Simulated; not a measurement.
# YCo2Ge2 (I4/mmm): reference runs

Reference runs on YCo2Ge2: the cell as given.

Everything below comes from runs of the program. Logs are shortened: lines on timing, memory, paths and dates and some standing lists are left out, and cuts for length are marked.

## (1) Starting point

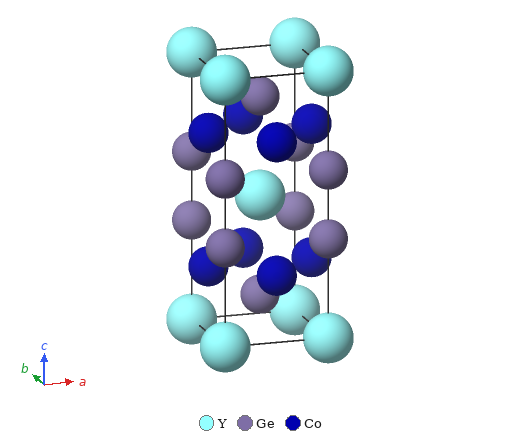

The structure, seen slightly off an axis (yttrium light teal, germanium purple, cobalt blue).

The cell is a database's computed one.

## (2) Single point, PBE, collinear spin, ferromagnetic start

File input.yaml:

```yaml
crystal:
  lattice:
    - [-1.9653851079, 1.9653851079, 5.0255028353]
    - [1.9653851079, -1.9653851079, 5.0255028353]
    - [1.9653851079, 1.9653851079, -5.0255028353]
  atoms:
    - { symbol: "Y", position: [0.0, 0.0, 0.0] }
    - { symbol: Ge, position: [0.37111946, 0.37111946, 0.0] }
    - { symbol: Ge, position: [0.62888054, 0.62888054, 0.0] }
    - { symbol: Co, position: [0.25, 0.75, 0.5], spin: 2.0 }
    - { symbol: Co, position: [0.75, 0.25, 0.5], spin: 2.0 }
hamiltonian:
  xc: pbe
  pseudopotentials: { kind: paw }
magnetization:
  spin_polarized: true
kpoints:
  mp_grid: { grid: [10, 10, 10] }
scf:
  occupations: { method: fermi_dirac, width: 0.05 }
output:
  forces: true
  stress: true
  eigenvalues: true
```

Potentials or basis: built-in PAW.

Launch:

```console
$ dft run input.yaml --threads 2 --pin off --max-ram 5120MiB --backend cpu --events-out ev --progress --plain --runs-dir out
```

The log of the run:

```text
Warning: RAYON_NUM_THREADS=2 ignored (pool sized by the plan → 2); use --threads N
basis.fft_grid_basis auto: the FFT boxes are laid along the combinations [[1, 0, 1], [0, 1, 1], [0, 0, 1]] of the cell's own vectors, 3.931, 3.931 and 5.743 Å long. The dense box has 27×27×40 points. Along the cell's own vectors, as sized, it would have 40×40×40, 2.19 times as many. Of the 16 symmetry operations that the crystal satisfies within crystal.symmetry.tolerance (time reversal apart; of a slab, those that keep its plane) the dense box along the cell's own vectors carries 16, and the one as laid loses 12 of those. basis.fft_grid_basis: typed keeps the cell's own vectors: state it where this run's energies or levels are differenced outside the engine with another run's, or held beside a run that keeps those vectors.
Engine: dft, aarch64-unknown-linux-gnu
Pseudopotentials: kind: paw
Pseudopotential: Y, paw, valence charge 11, recommended cutoff 420 eV (normal), Y.paw
Pseudopotential: Ge, paw, valence charge 14, recommended cutoff 420 eV (normal), Ge.paw
Pseudopotential: Co, paw, valence charge 17, recommended cutoff 420 eV (normal), Co.paw
Functional definition: PBE
  parameter kappa = 0.804
  parameter beta = 0.06672455060314922
  exchange = pbe_x(kappa = kappa, mu = beta*pi^2/3)
  correlation = pbe_c(beta = beta)
Crystal: 5 atoms, lattice volume = 77.649 Å³
Basis set: ecut = 420 eV, 1533 PW (Γ), FFT grids on a1+a3, a2+a3, a3, exchange–correlation on 54×54×80 points (8 copies of the dense FFT grid, shifted against one another)
Bands: 47, of which v1, the nominal top of the filled ones, is band 37 counted from 1 (36 counted from 0)
Symmetry: 16 space group operations
Space group: I4/mmm (ITA 139), of the structure as read, at distance tolerance 4.3e-5 Å
Magnetic group: BNS 139.531 (UNI 1191), of the structure as read, at distance tolerance 4.3e-5 Å
k-points: 102 of 1000
Non-local potential: Y, projectors of the file, l = 0: 3, l = 1: 2, l = 2: 2, l = 3: 1
Non-local potential: Ge, projectors of the file, l = 0: 2, l = 1: 2, l = 2: 3, l = 3: 1
Non-local potential: Co, projectors of the file, l = 0: 3, l = 1: 2, l = 2: 3, l = 3: 1
PAW form: soft (Blöchl's): semilocal exchange-correlation on the pseudo side does not see the compensation charge
PAW one-centre angular grid: Y, 590 points (default); XC on 64 Gauss nodes
PAW one-centre angular grid: Ge, 590 points (default); XC on 64 Gauss nodes
PAW one-centre angular grid: Co, 590 points (default); XC on 64 Gauss nodes
Initial density: superposition of atomic densities (chi_scale 0.1, normalization cell, long waves kept (reshape's long-wave potential 0.00 eV rms))
Starting moments: Σ|m| = 4 μB on 2 of 5 sites
Initial wavefunctions: pseudopotential atomic-orbital guess
Functional: x = pbe(κ = 0.804, μ = 0.2195149727645171), c = pbe(β = 0.06672455060314922)
SCF iter   1: F=—  HF=-22694.255470 eV  |F-HF|=—  |Δ(HF+E_count)|=         —  Δρ=1.63e-1 (↑1.63e-1 ↓5.37e-2)  dr2=7.64e0  dr2_m=7.82e0  M=0.818 μB ∫|m|=1.222 μB  β_m=0.30  ethr=3.10e-3  ⟨swp⟩=5.8  Hψ=31204  notcnv=0  defer=16
Mixer restart at iter 1: flushing history
preconditioner: auto → Kerker (q_TF=auto, 2.700 Å⁻¹)  [metal: Δε(μ)=0.006 eV  Ē_g=16.161 eV  σ=0.050 eV  W_gap=0.03  n_scr=32 (ndim 8)  ℏωp=31.3 eV  f_vac=0.000  D(μ)=4.33/eV (n_scr^D=32)]
spin=Collinear: Kerker preconditioning applied to the charge; magnetization (m = ρ↑ − ρ↓) channel mixes plain (no charge-response kernel on spin).
[... 43 lines left out ...]
SCF iter  21: F=—  HF=-22693.988809 eV  |F-HF|=—  |Δ(HF+E_count)|=   1.74e-4  Δρ=1.86e-4 (↑1.86e-4 ↓1.75e-4)  dr2=4.66e-5  dr2_m=7.95e-6  M=0.016 μB ∫|m|=0.020 μB  β_m=0.98  ethr=1.03e-7  ⟨swp⟩=2.2  Hψ=17049  notcnv=0  defer=379
SCF iter  22: F=—  HF=-22693.988823 eV  |F-HF|=—  |Δ(HF+E_count)|=   1.42e-5  Δρ=9.41e-5 (↑5.75e-5 ↓9.41e-5)  dr2=1.67e-5  dr2_m=3.82e-7  M=0.002 μB ∫|m|=0.003 μB  β_m=0.87  ethr=6.38e-8  ⟨swp⟩=2.0  Hψ=15296  notcnv=0  defer=379
SCF iter  23: F=—  HF=-22693.988823 eV  |F-HF|=—  |Δ(HF+E_count)|=   4.89e-7  Δρ=1.06e-4 (↑9.41e-5 ↓1.06e-4)  dr2=2.64e-5  dr2_m=4.31e-8  M=-0.000 μB ∫|m|=0.000 μB  β_m=0.78  ethr=2.29e-8  ⟨swp⟩=2.0  Hψ=12338  notcnv=0  defer=379
SCF iter  24: F=—  HF=-22693.988821 eV  |F-HF|=—  |Δ(HF+E_count)|=   2.05e-6  Δρ=5.38e-5 (↑5.38e-5 ↓3.11e-5)  dr2=4.62e-6  dr2_m=1.72e-7  M=-0.002 μB ∫|m|=0.003 μB  β_m=0.85  ethr=2.29e-8  ⟨swp⟩=1.5  Hψ=9607  notcnv=0  defer=379
SCF iter  25: F=—  HF=-22693.988821 eV  |F-HF|=—  |Δ(HF+E_count)|=   7.01e-8  Δρ=1.20e-5 (↑6.55e-6 ↓1.20e-5)  dr2=1.74e-7  dr2_m=1.03e-8  M=-0.001 μB ∫|m|=0.001 μB  β_m=0.93  ethr=6.33e-9  ⟨swp⟩=1.6  Hψ=10208  notcnv=0  defer=379
iter 26 did not close the SCF: its close was put off for a magnetic moment that had not settled (scf_convergence_deferred on its scf_iter line)
SCF iter  26: F=-22693.988821 eV  HF=-22693.988821 eV  |F-HF|=4.27e-8  |Δ(HF+E_count)|=   9.15e-9  Δρ=4.65e-6 (↑4.65e-6 ↓4.62e-6)  dr2=4.75e-8  dr2_m=4.00e-10  M=-0.000 μB ∫|m|=0.000 μB  β_m=0.96  ethr=1.37e-10  ⟨swp⟩=2.1  Hψ=17904  notcnv=0
SCF iter  27: F=-22693.988821 eV  HF=-22693.988821 eV  |F-HF|=2.11e-10  |Δ(HF+E_count)|=   3.31e-9  Δρ=5.18e-7 (↑3.07e-7 ↓5.18e-7)  dr2=3.34e-10  dr2_m=4.21e-11  M=-0.000 μB ∫|m|=0.000 μB  ethr=6.51e-11  ⟨swp⟩=1.0  Hψ=20053  notcnv=0
SCF 2 converged in 27 iterations: F = -22693.988821 eV  dr2 = 3.34e-10
WARN: the starting moments were not kept: the SCF closed with an absolute magnetisation of 8.6e-7 μB, where they sum to 4 μB in size (2 sites). That is at most 0.1 of that sum. Measured as dr2_m measures the in/out step, that magnetisation stands 2.8e-13 eV from none, at or under the dr2_threshold of 1.0e-7 eV: it is no larger than a step whose dr2_m would equal this threshold. The system may hold no moment; this SCF shows only that its start led to no more than that. To try another start: raise the starting moments (crystal.atoms[].spin, magnetization.per_species, magnetization.initial_magnetization, or on a non-collinear deck that types none of these the spinor_matrix: blocks that start its atoms; where the total moment is fixed, keep their sum and leave initial_magnetization as it is; typed ones take the place of any that the run laid by itself, positive ones on a crystal's lanthanoids without a Hubbard term where scf.initial_density.shell_occupations: [] is typed) or, if the notice of its spin-set hold's release reads "site moments contracting" or "site moments show no strong build", lengthen the hold (scf.mixing.spin_hold: { on: { confirm: 4 } }). Each may lead to a state that holds a moment. A second SCF, from the converged charge density, with the starting moments and any scf.initial_density.shell_occupations laid on it anew, would have followed, and was not run: the deck does not ask for one (magnetization.retry_lost_moments is false, the default). To let it run, set magnetization.retry_lost_moments: true and run the deck again, where that key's refused combinations let it; where memory then withholds it, that run's warning says so.
SCF converged after 16 iterations
Magnetization: -0.0000 μB (36.5000 up, 36.5000 down)
Absolute magnetization: 0.0000 μB (∫|ρ↑−ρ↓|, with the PAW one-centre terms)
Spin contamination: 0.0000 ħ² per cell (⟨S²⟩ above its minimum at these occupations)
Per-site moments (μB) at R_I (Å): [(-1.4358175776552154e-8, 1.2649354098171293), (2.963463571711652e-8, 0.9536455930691858), (2.963463576621455e-8, 0.9536455930691856), (-2.1687826774549843e-7, 0.9536455930691856), (-2.1687826787578956e-7, 0.9536455930691856)]
Free energy (F): -22693.988821 eV
Harris-Foulkes:  -22693.988821 eV  (|F-HF|=1.50e-9)
Internal energy: -22693.961891 eV  (E = F + TS)
E sigma→0 (E₀):  -22693.975356 eV
Entropy (-TS):   -0.026929 eV (-5.386 meV/atom)
Fermi energy:    14.806440 eV
--- Per-component energies (eV) ---
  E_band       = -794.331728
  E_kinetic    = 1445.541354
  E_local      = -12355.521855  (includes V_loc(G=0)·N_el)
  E_nonlocal   = 1802.224649
  E_hartree    = 5362.524808
  E_xc         = -646.931804
  E_vxc        = -744.859288  (∫ρ·V_xc dr)
  E_paw        = -9901.083124  (= ΣΔE_a)
  E_vpaw       = -1666.771212  (= ΣTr[D̂ρ^β])
  E_aug_tail   = 0.000627  (compensation charges beyond the density's cutoff)
  E_ewald      = -8400.716547
  E_smearing   = -0.026929  (= −TS)
  E_closure    = -0.000000  (closes the sum)
  Σ components = -22693.988821   (vs F -22693.988821, Δ=0.00e0)
--- Forces (eV/Å), atoms counted from 1 ---
  atom   1  Y      0.00000000     0.00000000    -0.00000000
  atom   2  Ge     0.00000000    -0.00000000     0.28691771
  atom   3  Ge     0.00000000     0.00000000    -0.28691771
  atom   4  Co    -0.00000000    -0.00000000     0.00000000
  atom   5  Co     0.00000000    -0.00000000     0.00000000
  max |Σ_I F_I| component: 5.55e-17 eV/Å
--- Stress (GPa, compression-positive) ---
        3.487687      -0.000000      -0.000000
       -0.000000       3.487687      -0.000000
        0.000000       0.000000       3.308542
  P = ⅓ Tr σ = 3.4280 GPa (34.280 kbar)
--- Band table (eV; the first three rows and the last of 204) ---
  k-point 0 ↑: bands = ["-79.9502", "-79.9413", "-43.3310", "-43.3310", "-43.2808", "-43.2808", "-43.1704", "-43.1599", "-27.6569", "-9.4989", "-9.4551", "-9.4551", "-9.3951", "-9.3951", "-9.3875", "-9.3849", "-9.3710", "-9.3547", "-9.3540", "-7.6598", "-7.6565", "-7.6565", "3.1533", "7.0711", "9.0495", "11.6795", "11.6795", "12.0807", "12.1354", "12.8626", "12.8626", "13.6221", "13.7383", "14.0031", "14.0031", "14.0854", "14.3276", "14.6562", "17.2156", "17.2156", "17.7994", "19.1175", "19.3359", "19.6467", "20.0505", "20.2031", "20.2031"]
  k-point 1 ↑: bands = ["-79.9497", "-79.9418", "-43.3316", "-43.3258", "-43.2862", "-43.2803", "-43.1699", "-43.1604", "-27.6554", "-9.4988", "-9.4560", "-9.4544", "-9.3958", "-9.3948", "-9.3869", "-9.3836", "-9.3733", "-9.3555", "-9.3523", "-7.6733", "-7.6680", "-7.6572", "3.3372", "7.0357", "9.2238", "11.3542", "11.6847", "12.1214", "12.2310", "12.3338", "12.9958", "13.6020", "13.7499", "13.8882", "13.9476", "13.9883", "14.3160", "14.8407", "15.9965", "17.5576", "18.3762", "18.9535", "19.1444", "19.9090", "20.6316", "20.6869", "21.4477"]
  k-point 2 ↑: bands = ["-79.9486", "-79.9428", "-43.3331", "-43.3121", "-43.3002", "-43.2792", "-43.1685", "-43.1616", "-27.6516", "-9.4987", "-9.4584", "-9.4544", "-9.3978", "-9.3939", "-9.3851", "-9.3804", "-9.3774", "-9.3595", "-9.3475", "-7.7124", "-7.6981", "-7.6490", "3.8270", "6.9766", "9.5511", "10.8375", "11.3331", "11.7190", "12.2711", "12.3801", "13.1257", "13.4955", "13.6386", "13.7689", "13.7796", "13.8127", "14.3069", "15.0015", "15.1897", "18.3142", "18.4245", "18.7057", "19.1246", "20.0194", "20.9312", "20.9477", "22.4811"]
  k-point 101 ↓: bands = ["-79.9501", "-79.9413", "-43.3310", "-43.3310", "-43.2808", "-43.2808", "-43.1704", "-43.1599", "-27.6566", "-9.5028", "-9.4618", "-9.4618", "-9.3936", "-9.3876", "-9.3876", "-9.3789", "-9.3627", "-9.3623", "-9.3468", "-7.6808", "-7.6571", "-7.6571", "4.4726", "4.5976", "10.2873", "11.6454", "11.6454", "12.1587", "12.3306", "12.6143", "12.6143", "12.7145", "14.0882", "14.4064", "14.4064", "14.6562", "14.8873", "15.6375", "17.6197", "17.6197", "17.6984", "17.8199", "18.6302", "19.5153", "20.7199", "20.7199", "20.9107"]
```

Wall time 90 s (2 threads of Arm Neoverse V1, shared host); peak memory 0.78 GiB.

Results:

| Quantity | Value |
| --- | --- |
| Free energy | -22693.9888 eV |
| Pressure | 3.4 GPa |
| Largest force | 0.287 eV/Å |
| Band gap on the k mesh | none (metal or under the smearing width) |
| Net moment | 0.00 μB per cell |
| Absolute moment | 0.00 μB per cell |

Forces on the atoms (eV/Å):
```
Y    0.000  0.000  0.000
Ge   0.000  0.000  0.287
Ge   0.000  0.000 -0.287
Co   0.000  0.000  0.000
Co   0.000  0.000  0.000
```

Caveat: the starting moments collapsed, and a magnetic state may lie lower; the starting moments weren't kept.
